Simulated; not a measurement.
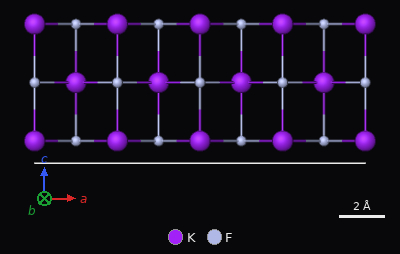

Starting structure of a slab of composition KF (cut from the Fm-3m phase). The picture is a ball-and-stick view of the 1 × 2 repeat of the cell, outlined in the plane, without the vacuum, seen along the b axis.

Case: flat (0 0 1) slab. 8 atoms are held fixed.

Theory: DFT PBEsol, scalar-relativistic, plane waves, PAW.

The input:
```yaml
crystal:
  lattice:
    - [15.0144863124, 0.0, 0.0]
    - [0.0, 3.7536215781, 0.0]
    - [0.0, 0.0, 19.9626338157]
  atoms:
    - { symbol: K, position: [0.0, 0.0, 0.0751403855] }
    - { symbol: K, position: [0.125, 0.5, 0.2080993575] }
    - { symbol: F, position: [0.0, 0.0, 0.2080993575] }
    - { symbol: F, position: [0.125, 0.5, 0.0751403855] }
    - { symbol: K, position: [0.25, 1.0, 0.0751403855] }
    - { symbol: K, position: [0.375, 0.5, 0.2080993575] }
    - { symbol: F, position: [0.25, 1.0, 0.2080993575] }
    - { symbol: F, position: [0.375, 0.5, 0.0751403855] }
    - { symbol: K, position: [0.5, 1.0, 0.0751403855] }
    - { symbol: K, position: [0.625, 0.5, 0.2080993575] }
    - { symbol: F, position: [0.5, 1.0, 0.2080993575] }
    - { symbol: F, position: [0.625, 0.5, 0.0751403855] }
    - { symbol: K, position: [0.75, 0.0, 0.0751403855] }
    - { symbol: K, position: [0.875, 0.5, 0.2080993575] }
    - { symbol: F, position: [0.75, 0.0, 0.2080993575] }
    - { symbol: F, position: [0.875, 0.5, 0.0751403855] }
    - { symbol: K, position: [0.0, 0.0, 0.3410583296] }
    - { symbol: F, position: [0.125, 0.5, 0.3410583296] }
    - { symbol: K, position: [0.25, 1.0, 0.3410583296] }
    - { symbol: F, position: [0.375, 0.5, 0.3410583296] }
    - { symbol: K, position: [0.5, 1.0, 0.3410583296] }
    - { symbol: F, position: [0.625, 0.5, 0.3410583296] }
    - { symbol: K, position: [0.75, 0.0, 0.3410583296] }
    - { symbol: F, position: [0.875, 0.5, 0.3410583296] }
basis:
  ecutwfc: 420
kpoints:
  mp_grid: { grid: [2, 6, 1] }
hamiltonian:
  xc: pbesol
scf:
  occupations: { method: gaussian, width: 0.05 }
output:
  forces: true
  eigenvalues: true
  populations: true
relax:
  adjacent_minimum: "off"
  f_tol: 0.02
  max_steps: 45
  constraints: [{ sites: [0, 3, 4, 7, 8, 11, 12, 15] }]
efield:
  axis: 3
  dipole_correction: true
  ramp_width: 0.04
```

Launched with:
```bash
dft run input.yaml --threads 4 --pin off --max-ram 9216MiB --backend cpu --events-out ev --progress --plain --runs-dir out
```

Question: Predict the outcome.

Answer: The largest moves, 0.062 Å, are those of F18, F20, F22 and F24. F18 goes along the normal (−c). By element the largest moves are F 0.062 Å, K 0.040 Å. The cell doesn't change. Near-neighbour distances that change, for instance: K10–F22 2.654 → 2.618 Å, F11–K21 2.654 → 2.634 Å. After 2 accepted moves (3 points after the start) the energy has fallen by 8.2 meV per cell of the calculation. Largest force component left free by the constraints: 0.073 eV/Å at the start, 0.0032 eV/Å at the end. 1 step only repeated the SCF at the same geometry. Cost: 98 s on 4 threads of Arm Neoverse V2, on a shared host, peak memory 2.8 GiB.

After the run, drawn alike:

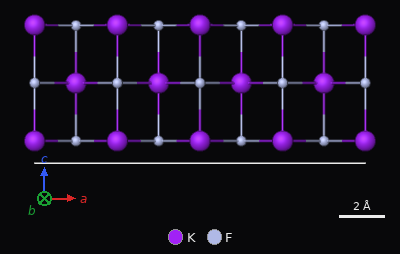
